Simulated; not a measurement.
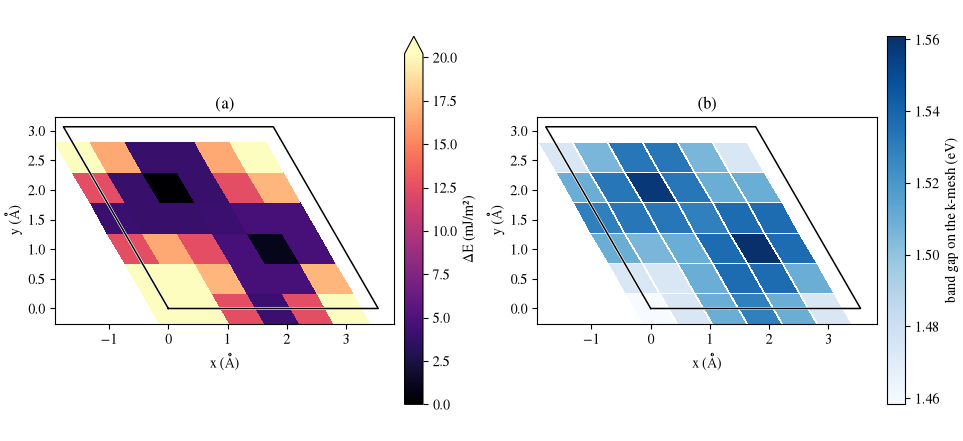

A bilayer of two PtS₂ sheets (1T type) (6 atoms in the cell). The upper layer of a bilayer is slid over the lower one; relaxed at each slide: nothing; the origin of the map has S4 above S3; the distance between the facing planes is held at 3.64 Å. Places are given modulo a cell vector. The map is drawn in real space over the plane of the slide. The scan uses a 6 × 6 grid; 10 points were computed and 26 follow by symmetry. Energies: mJ/m², counted from the lowest grid point. At a held distance the lowest stacking need not be the one that binds best once the distance relaxes. These are results of an electronic-structure code, DFT PBE+D3(BJ), scalar-relativistic, plane waves, PAW, not measurements. Settings: cutoff 420 eV, k-mesh 9×9×1, gaussian smearing 0.05 eV, no spin polarisation.

Panel (a) is the energy and panel (b) the computed band gap on the k-mesh on the same grid.

In the figure: one coloured cell a grid point, the outline of one cell of the plane, one colour for all values above the top of the scale.

### How does the band gap on the k-mesh vary over the map, and what is it at the lowest grid point?

It runs from 1.46 eV at (0/6, 0/6) of the cell vectors to 1.56 eV at (4/6, 2/6) of the cell vectors. At the lowest grid point, (2/6, 4/6) of the cell vectors, it is 1.56 eV.

PAW datasets: the set soft_1.

Time and hardware: the run behind this (6 atoms in its input) took 5.5 min (wall time) on one thread of Arm Neoverse V1. The command was `dft run input.yaml --threads 1 --pin off --max-ram 3072MiB --backend cpu --events-out ev --progress --plain --runs-dir out`. The host was shared, so the time is rough. The program was a development build.
